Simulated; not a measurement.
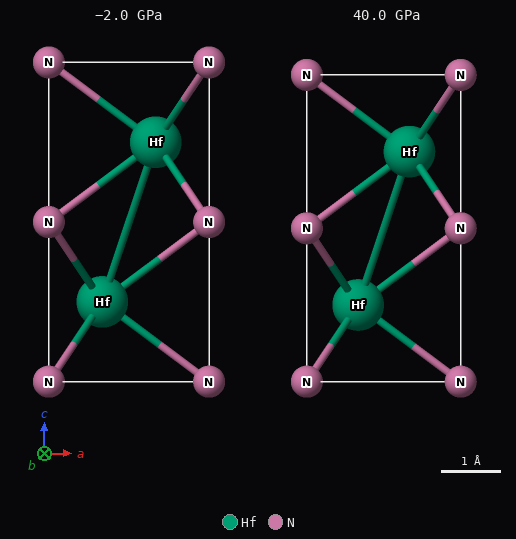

Solid HfN (set up in P6_3/mmc), relaxed (cell and atoms) at several target pressures. The picture shows the first and the last member. A ball-and-stick model of the cell of the calculation, seen along the b axis.

Computed with an electronic-structure code: DFT r2SCAN, scalar-relativistic, plane waves, PAW. (plane-wave cutoff 500 eV; k-point mesh 18 × 18 × 8; occupations gaussian; smearing width 0.1 eV; no spin polarisation; cell and atoms relaxed; force threshold 0.008 eV/Å)

| pressure (GPa) | volume (Å³/atom) | a (Å) | c (Å) |
| --- | --- | --- | --- |
| −2.0 | 11.697 | 3.152 | 5.438 |
| 0.0 | 11.613 | 3.144 | 5.425 |
| 2.0 | 11.529 | 3.137 | 5.412 |
| 5.0 | ? | ? | ? |
| 10.0 | 11.227 | 3.109 | 5.364 |
| 20.0 | 10.900 | 3.078 | 5.312 |
| 40.0 | 10.359 | 3.026 | 5.226 |

> Estimate the missing row from the others, and compare with the calculation.

Murnaghan's form V = V₀(1 + B′P/B₀)^(−1/B′), with V₀ = 11.613 Å³ from the row at zero pressure, fits the other rows with B₀ = 278 GPa and B′ = 3.92 (largest miss 0.002 Å³). At 5.0 GPa it gives 11.613 × (1 + 3.92 × 5.0/278)^(−1/3.92) = 11.413 Å³ per atom. The calculation gives 11.409 Å³/atom (a = 3.126 Å, c = 5.393 Å). The estimate is 0.004 Å³/atom too high. From the first member to the last: Hf–Hf 3.272 → 3.143 Å, Hf–Hf 3.152 → 3.026 Å, Hf–N 2.272 → 2.181 Å.

The whole series:

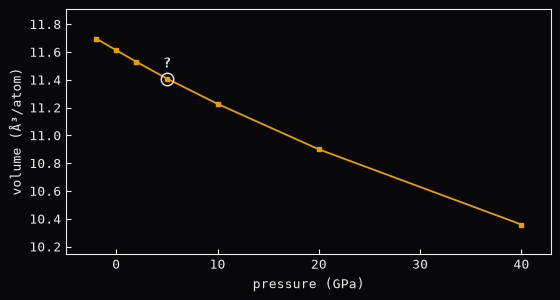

Whether another phase lies lower wasn't checked.

Cost: 7 of the runs behind this (inputs of 4 atoms) took 42 s to 2.1 min of wall time each (median 86 s), on one thread of Intel Xeon Platinum 8488C (Sapphire Rapids). For example: r2SCAN cell relaxation, 97 s. Launch command: `dft run input.yaml --threads 1 --pin off --max-ram 2560MiB --backend cpu --events-out ev --progress --plain --runs-dir out`. The hosts were shared, so the times are rough. The program was a development build.
